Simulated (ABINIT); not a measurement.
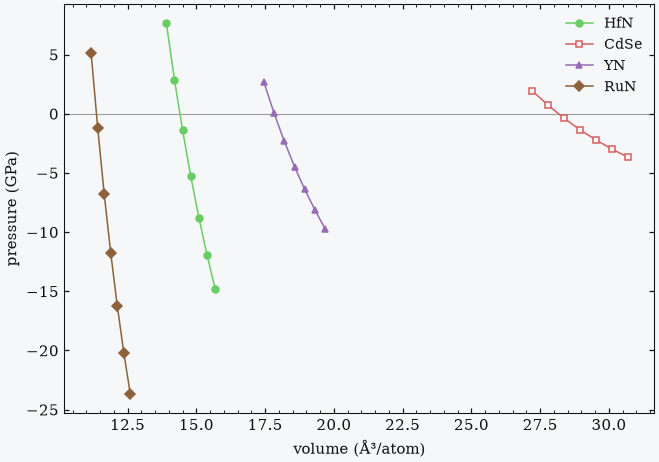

Method: plane-wave DFT, no spin polarisation; energies at scaled volumes of the given cell, shape and fractions fixed, counted from the fit's minimum, third-order Birch-Murnaghan fit (ABINIT 10.8.3). Level: PBEsol.

```json
{"setting": "occupations", "value": "Fermi–Dirac"}
{"setting": "smearing width", "value": "0.05 eV"}
{"setting": "potentials", "value": "JTH PAW PBE v2.0"}
```

Caption: Pressure against volume, with one curve for each compound, for CdSe, HfN, RuN and YN (all in space group F-43m (No. 216)).

Settings that differ: HfN: wave cutoff 707 eV, k mesh 9×9×9; CdSe: wave cutoff 599 eV, k mesh 8×8×8; YN: wave cutoff 707 eV, k mesh 9×9×9; RuN: wave cutoff 707 eV, k mesh 10×10×10.

The fitted equilibrium volumes, smallest first, are RuN 11.370, HfN 14.407, YN 17.842, CdSe 28.168 Å³/atom. The fitted bulk moduli, smallest first, are CdSe 52.2, YN 119.5, HfN 205.3, RuN 289.9 GPa. For HfN, the pressure falls from 7.68 GPa at volume 13.91 Å³/atom to −14.78 GPa at 15.68 Å³/atom, and changes sign near 14.40 Å³/atom. For CdSe, the pressure falls from 1.95 GPa at volume 27.21 Å³/atom to −3.66 GPa at 30.68 Å³/atom, and changes sign near 28.17 Å³/atom. For YN, the pressure falls from 2.67 GPa at volume 17.45 Å³/atom to −9.73 GPa at 19.68 Å³/atom, and changes sign near 17.83 Å³/atom.

Caveats: pressures at fixed basis lie under the slope of the energies.

Timing: 4 timed runs behind this (PBEsol equation of state; inputs of 2 atoms) took 75 s to 7.7 min of wall time each, on one thread of various AMD EPYC, Arm Neoverse and Intel Xeon processors. Launch command: `abinit run.abi > log 2>&1`. The hosts were shared, so the times are rough.
